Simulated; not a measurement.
TaN

Input

```
crystal:
  lattice:
    - [2.9379988584, 0.0, 0.0]
    - [-1.4689994292, 2.5443816477, 0.0]
    - [0.0, 0.0, 2.883]
  atoms:
    - { symbol: Ta, position: [0.3333333333, 0.6666666667, 0.5] }
    - { symbol: "N", position: [-0.0077491827, -0.0056727955, -0.005006506] }
basis:
  ecutwfc: 500
kpoints:
  mp_grid: { grid: [18, 18, 16] }
hamiltonian:
  xc: r2scan
scf:
  occupations: { method: gaussian, width: 0.15 }
output:
  forces: true
  stress: true
  eigenvalues: true
  write_density: true
  write_potential: true
  elf: true
  volumetric_format: npy
```

Command:

```sh
dft run input.yaml --threads 1 --pin off --max-ram 2560MiB --backend cpu --events-out ev --progress --plain --runs-dir out
```

Below, planes, directions and counts refer to the standardised cell (a = 5.09 Å, b = 2.94 Å, c = 2.88 Å, α = 90.00°, β = 90.00°, γ = 90.00°).

Space group P1; changed on purpose from its base cell (all N atoms moved -0.025 Å, as atom 2 along Cartesian [1 1 1]); not relaxed (largest force 0.3 eV/Å).

Computed with DFT r2SCAN, scalar-relativistic, plane waves, PAW.

In a PAW calculation such maps are meaningful between the atoms, not at the nuclei.

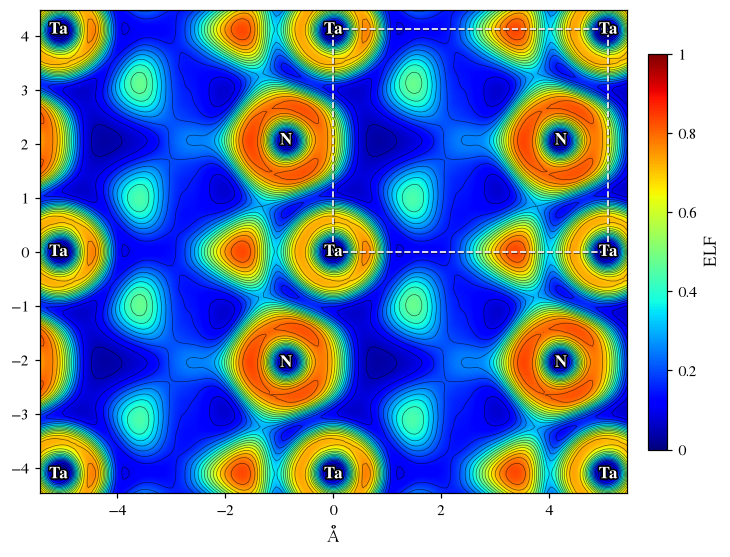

Figure 1. ELF on the (011) plane of the standardised cell.

What does the map show?

- Atoms in the plane: Ta and N.
- Ta–N (2.23 Å): the ELF peaks at about 0.80 in the valence shell of N, 0.7 Å from its nucleus, and is about 0.20 at the midpoint; no shared electron pair shows on this line.
- The ELF has a maximum of about 0.85 in the space between the atoms, on no atom or two-centre bond.
- The features right at Ta lie inside the PAW spheres, where the map follows smoothed inner orbitals and isn't to be read closely.

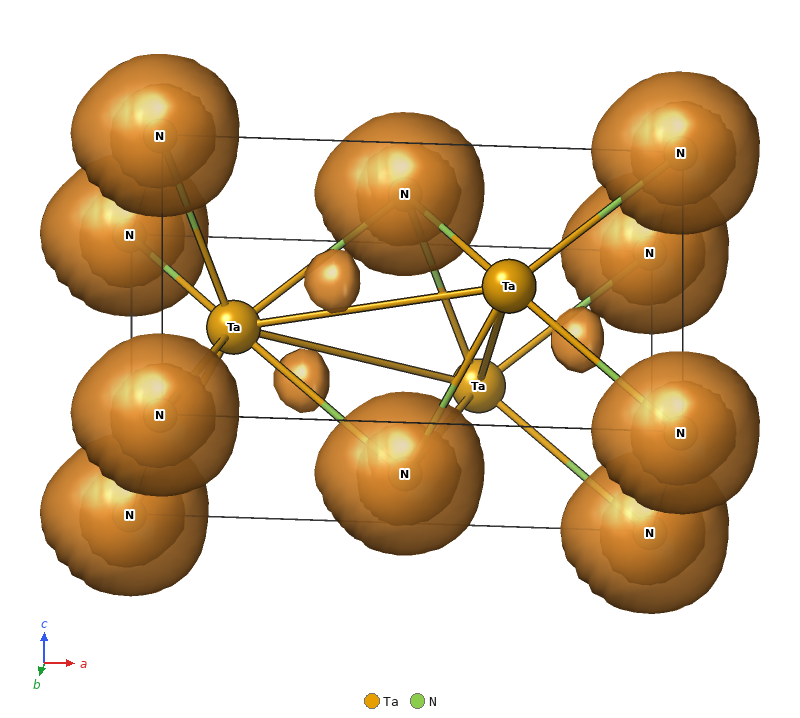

Figure 2. Isosurface of the ELF at 0.75 (orange), seen at an oblique angle. Only the valence region is drawn (cores and ρ < 0.01 e/Å³ removed). Sticks mark near contacts.

Describe the localisation domains.

At this value the surface marks out two regions wrapped around N (the valence shell of each) and two pockets between the atoms, centred on no nucleus (multi-centre or interstitial), counted in one cell of 4 atoms. Any copies at cell faces, edges or corners count once.


Ta–N (2.20 Å): the ELF peaks at about 0.80 in the valence shell of N, 0.7 Å from its nucleus, and is about 0.20 at the midpoint: no shared electron pair shows on this line. Ta–Ta (2.88 Å): the ELF is about 0.25 at the midpoint (no shared electron pair shows on this line).

Does the calculation give a band gap?

It has no gap at the Fermi level in this calculation; for some compounds with open d or f shells that is a failure of the functional, or of the magnetic order tried, and not a property.

Run time: the r2SCAN single point behind this (2 atoms in its input) took 68 s of wall time on one thread of AMD EPYC 9R45 (Zen 5), with a peak memory of 1.4 GiB. The host was shared, and the program was a development build.
